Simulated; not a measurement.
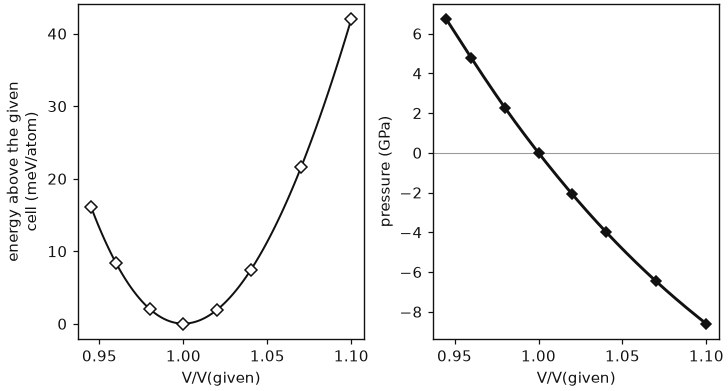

The plot gives the computed energy above the given cell and pressure against V/V(given) for LaNbO₄, space group I4_1/a (No. 88).

Cell as given: a = 7.014 Å, b = 7.014 Å, c = 5.430 Å, α = 112.75°, β = 112.75°, γ = 113.62°; 12 atoms.

Method: plane-wave density functional theory, PAW datasets, Gaussian smearing 0.05 eV: equation of state, the given cell scaled in volume with shape and atoms relaxed at each volume (as far as symmetry leaves them free); third-order Birch-Murnaghan fit. Level: PBE, no spin polarisation.

| setting | value |
| --- | --- |
| PAW set | soft_2 |
| wave cutoff | 420 eV |
| k mesh | 6×6×6 |

V(given) is 14.43 Å³/atom.

Give the values behind the plot as a table.

```csv
V/V(given),energy above the given cell (meV/atom),pressure (GPa)
0.945,16.08,6.7
0.960,8.35,4.8
0.980,2.03,2.3
1.000,0.00,0.0
1.020,1.93,-2.1
1.040,7.39,-4.0
1.070,21.56,-6.5
1.100,42.02,-8.6
```

Wall-clock times with 12 atoms in the input, where recorded: PBE fixed-volume relaxation (7 runs), 51 to 76 s each; PBE single point, 69 s. They ran on 4 threads of Arm Neoverse V1. Each time covers all that its run computed. The hosts were shared, so the times are rough. The program was a development build.
